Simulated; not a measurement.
Consider this structure.

```
CELL_PARAMETERS angstrom
11.75905 0.00000 0.00000
0.00000 4.10981 0.00000
-1.63238 0.00000 4.40510
ATOMIC_POSITIONS crystal
In 0.11320 0.00000 0.96513
In 0.38680 0.50000 0.03487
Se 0.34258 0.00000 0.35094
Se 0.15742 0.50000 0.64906
In 0.61320 0.50000 0.96513
In 0.88680 0.00000 0.03487
Se 0.84258 0.50000 0.35094
Se 0.65742 0.00000 0.64906
```

Q: Characterise the structure given above.

A: Its composition is InSe. The structure has C2/m (No. 12) symmetry and a base-centred monoclinic lattice. Counting shared atoms by their share gives 4 In, 4 Se, or 8 atoms. Each In atom has three Se and one In (2.68 to 2.69 Å to Se, 2.79 Å to In) around it. Se bonds to three In in a trigonal pyramidal arrangement at 2.68 to 2.69 Å. The contacts within bonding distance build InSe layers parallel to (001).

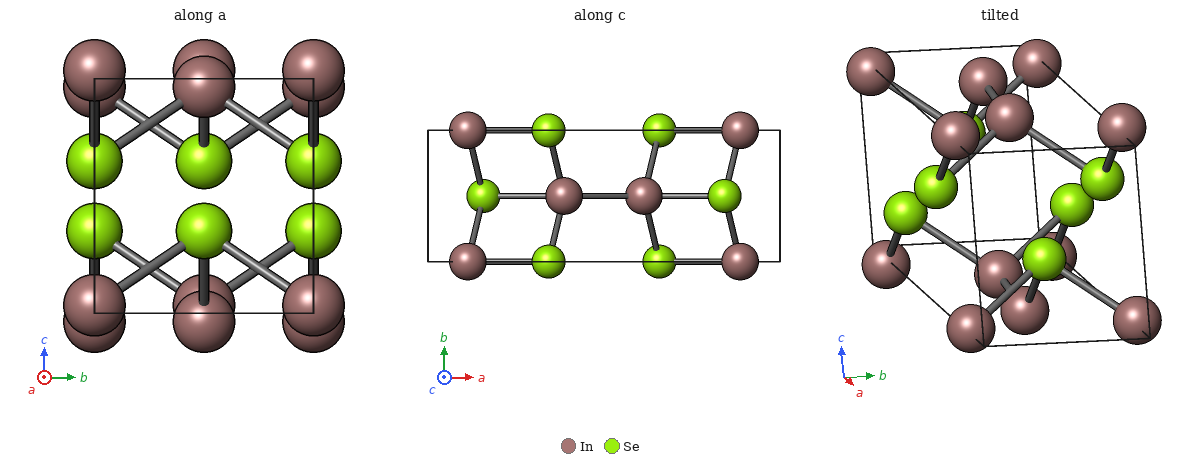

Structure drawing (ball-and-stick), viewed along the a axis, along the c axis and slightly off an axis. Thin lines show the conventional unit cell, with boundary atoms drawn in all their periodic places. Colours: indium brown, selenium green.

The initial geometry was a structure listed in the Materials Project. Earlier steps of the study, as a rule a relaxation of our own, may have changed the cell and positions, so they can lie some per cent off the listed ones. The program was used for an electronic-structure calculation on it.

Timing: the PBE single point behind this (4 atoms in its input) took 1.2 s of wall time on 4 threads of Arm Neoverse V2, with a peak memory of 0.46 GiB. The command was `dft run input.yaml --threads 4 --pin off --max-ram 4608MiB --backend cpu --events-out ev --progress --plain --runs-dir out`. The host was shared, so the time is rough. The program was a development build.
